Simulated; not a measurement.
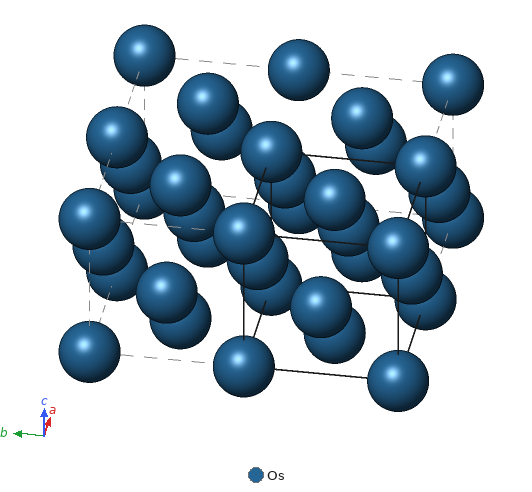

The image is a spheres-only drawing of a crystal, viewed from a general direction. Shown are 2×2×1 repeats of the conventional unit cell, one of them outlined in solid lines.

The element is osmium. It belongs to space group Fm-3m (No. 225) and has a face-centred cubic lattice. Type of structure: face-centred cubic (Cu type). The cell holds four atoms. Around each Os lie twelve Os in a cuboctahedral arrangement.

The structure comes from a structure as deposited in the Crystallography Open Database. The cell was then strained or its atoms displaced on purpose. It was the input of a calculation with the program.

At this level of theory the run's own cell isn't at rest (stretched, at -33 GPa), so its distances can differ from those at equilibrium, the more so the softer the solid.

Cost: the PBEsol single point behind this needed 4.3 s (wall time) on one thread of Arm Neoverse V1, with a peak memory of 0.31 GiB. The host was shared with other jobs. The program was a development build.
